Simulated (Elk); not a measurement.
The structure in question:

```
CELL_PARAMETERS angstrom
6.17858 0.00000 0.00000
0.00000 6.17858 0.00000
0.00000 0.00000 6.17858
ATOMIC_POSITIONS crystal
Ga 0.00000 0.00000 0.00000
Sb 0.25000 0.25000 0.25000
Ga 0.00000 0.50000 0.50000
Sb 0.25000 0.75000 0.75000
Ga 0.50000 0.00000 0.50000
Sb 0.75000 0.25000 0.75000
Ga 0.50000 0.50000 0.00000
Sb 0.75000 0.75000 0.25000
```

Say what kind of structure these coordinates give.

Answer. The structure is one of GaSb. It is face-centred cubic, space group F-43m (No. 216). Among the common structure types it is zinc blende (sphalerite type). It has 8 atoms to the cell (4 Ga, 4 Sb). The neighbours of Ga are four Sb in a tetrahedral arrangement at 2.68 Å. The Sb atoms are each bonded to four Ga in a tetrahedral arrangement at 2.68 Å. The bonds build a three-dimensional framework.

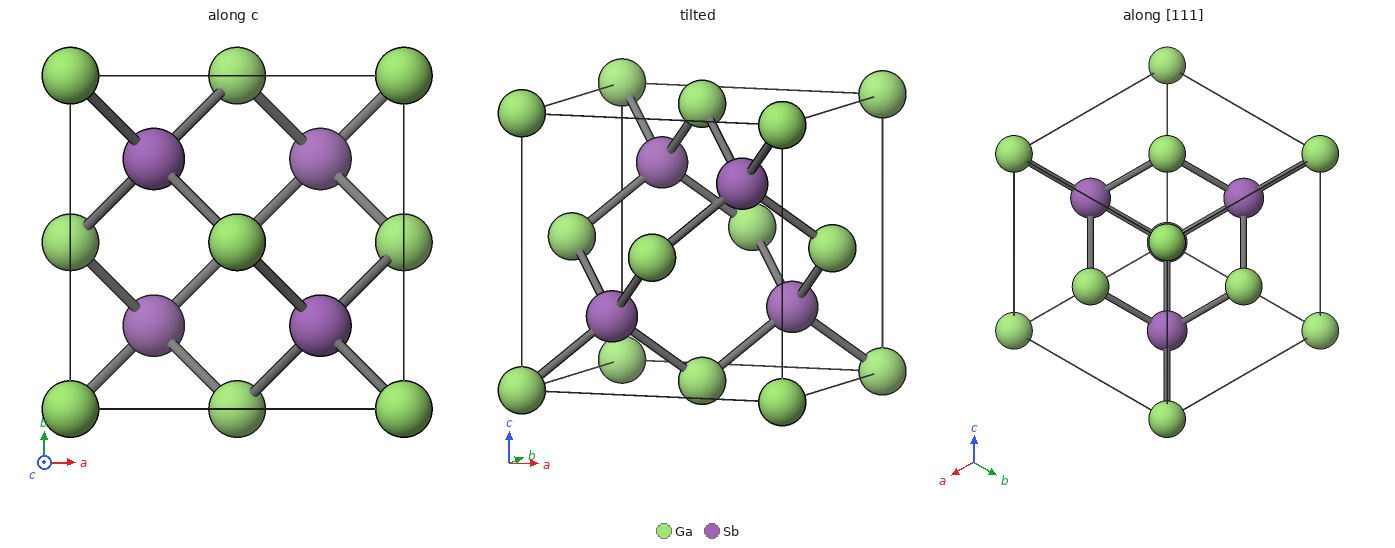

Crystal structure, ball-and-stick style, seen along the c axis, slightly off an axis and along [111]. The edges of the conventional unit cell are marked.

The cell started as a structure as deposited in the Crystallography Open Database. The cell was then strained or its atoms displaced on purpose. An electronic-structure calculation with Elk was run on it.

The Elk run behind this (2 atoms in its input) needed 69 s on one thread (processor not recorded).
